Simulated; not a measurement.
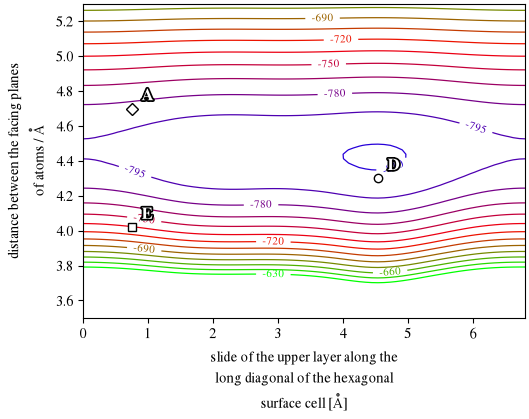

A bilayer of two Ba₂N sheets (1T type) (6 atoms in the cell). 
- The upper layer of a bilayer is slid along a line and lifted, both layers rigid.
- The first coordinate is: slide of the upper layer along the long diagonal of the hexagonal surface cell, from Ba4 above Ba3; the second: distance between the facing planes of atoms.
- The scan uses a 9 × 6 grid.
- Points are written as (first, second).
- Energies: mJ/m², counted from the two layers apart.
- The runs have no spin polarisation; a magnetic state may lie lower.
- The calculation used DFT PBE+D3(BJ), scalar-relativistic, plane waves, PAW. Settings: cutoff 420 eV, k-mesh 9×9×1, gaussian smearing 0.1 eV, no spin polarisation.

Drawn: contour lines labelled in mJ/m² (none above −630), lettered points. Between grid points the surface is interpolated.

> Is E the lowest point of the computed grid?

No. E lies 73 mJ/m² above the lowest grid point, which is at (4.54 Å, 4.30 Å).

> What kind of point is each of D, E: minimum, saddle, maximum or slope?

D: minimum; E: on a slope. (In these two coordinates alone; a stationary point may lie a little off the grid point.)

Timing: a run of the calculation behind this (6 atoms in its input) took 15 min of wall time on one thread of Arm Neoverse V2. Launch command: `dft run input.yaml --threads 1 --pin off --max-ram 3072MiB --backend cpu --events-out ev --progress --plain --runs-dir out`. The host was shared, and the program was a development build.
